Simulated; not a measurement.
System: Al₃GaN₄, space group P-43m (No. 215).

The given structure:
```xyz
8
Lattice="4.4070 0.0000 0.0000 0.0000 4.4070 0.0000 0.0000 0.0000 4.4070" Properties=species:S:1:pos:R:3 pbc="T T T"
Al    2.2035    2.2035    0.0000
Al    2.2035    0.0000    2.2035
Al    0.0000    2.2035    2.2035
Ga    0.0000    0.0000    0.0000
N     3.2819    3.2819    1.1251
N     3.2819    1.1251    3.2819
N     1.1251    3.2819    3.2819
N     1.1251    1.1251    1.1251
```

Displacement pattern for amplitude 1 (x, y, z for each atom, in the order of the cell):
```csv
atom,x,y,z
Al1,0.00,-0.29,0.00
Al2,0.00,-1.00,0.00
Al3,0.00,-0.29,0.00
Ga4,0.00,0.83,0.00
N5,0.29,-0.28,-0.29
N6,-0.29,-0.28,-0.29
N7,-0.29,-0.28,0.29
N8,0.29,-0.28,0.29
```

How it was computed, with an electronic-structure code: a normal mode of the cell frozen into a crystal at growing amplitude, by plane-wave density functional theory with PAW datasets, free energies less that of the undisturbed cell; scalar-relativistic. Level: PBEsol, no spin polarisation.

| setting | value |
| --- | --- |
| wave cutoff | 420 eV |
| k mesh | 6×6×6 |
| occupations | Gaussian |
| smearing width | 0.05 eV |
| k shift | (0, 0, 0) (mesh steps) |
| start | relaxed |

The points at mode amplitude −0.225, −0.075, 0.15 and 0.3 follow from computed ones by symmetry.

Describe the result: the energy change and force along the mode against mode amplitude. The mode amplitude takes the values −0.3000, −0.2250, −0.1500, −0.0750, 0.0000, 0.0375, 0.0750, 0.1125, 0.1500, 0.1875, 0.2250, 0.2625, 0.3000 Å.

The energy rises on both sides of the starting structure, which is therefore the lowest of these points. The energy change is 883.5 meV/cell at mode amplitude −0.3000 Å and 883.5 meV/cell at 0.3000 Å; the lowest computed point is at mode amplitude 0.0000 Å (0.0 meV/cell). The force along the mode falls from 5.7 eV/Å at mode amplitude −0.3000 Å to −5.7 eV/Å at 0.3000 Å, and changes sign near 0.000 Å. The harmonic force constant k (E = k x²/2 near the start) is 20.2 eV/Å².

| mode amplitude, largest move (Å) | energy change (meV/cell) | force along the mode (eV/Å) |
| --- | --- | --- |
| −0.3000 | 883.5 | 5.7 |
| −0.2250 | 502.8 | 4.4 |
| −0.1500 | 225.4 | 3.0 |
| −0.0750 | 56.7 | 1.5 |
| 0.0000 | 0.0 | 0.0 |
| 0.0375 | 14.2 | −0.8 |
| 0.0750 | 56.7 | −1.5 |
| 0.1125 | 127.2 | −2.3 |
| 0.1500 | 225.4 | −3.0 |
| 0.1875 | 350.9 | −3.7 |
| 0.2250 | 502.8 | −4.4 |
| 0.2625 | 680.6 | −5.1 |
| 0.3000 | 883.5 | −5.7 |

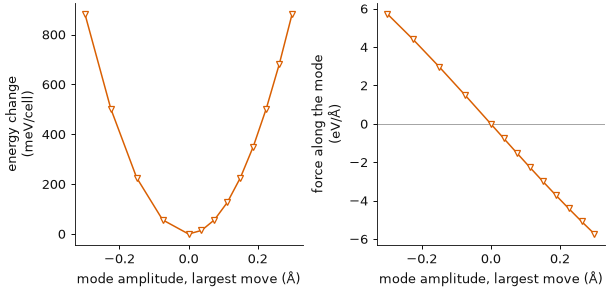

Run times: 9 of the runs behind this (PBEsol single point; inputs of 8 atoms) needed 4.4 to 10 s of wall time each (median 7.2 s), on 2 threads of Arm Neoverse V1. Launch command: `dft run input.yaml --threads 2 --pin off --max-ram 5120MiB --backend cpu --events-out ev --progress --plain --runs-dir out`. The hosts were shared, and the program was a development build.
